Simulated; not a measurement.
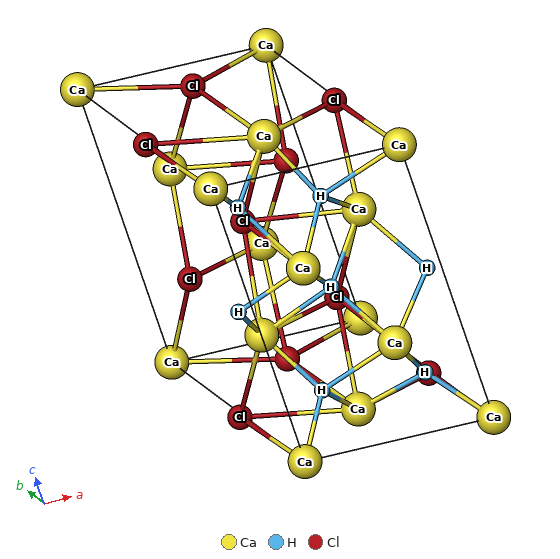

Structure drawing (ball-and-stick), viewed from a general direction. The unit cell is drawn as a box. Cell: a = 5.482 Å, b = 6.906 Å, c = 8.668 Å, α = 90.00°, β = 108.43°, γ = 90.00°.

In words:

- The solid is CaHCl.
- There is no symmetry operation other than the lattice translations (P1).
- It is a distorted form of a primitive tetragonal structure, space group P4/nmm (No. 129) within 0.45 Å: PbFCl type.
- The cell comprises 6 formula units: 6 Ca, 6 H, 6 Cl.

The cell started as a structure as deposited in the Crystallography Open Database. The cell is a frame of a molecular-dynamics run on it. It went into a calculation with the program.

At this level of theory the cell isn't at rest (force components up to 1.3 eV/Å), so its distances can differ from those at equilibrium, the more so the softer the solid.
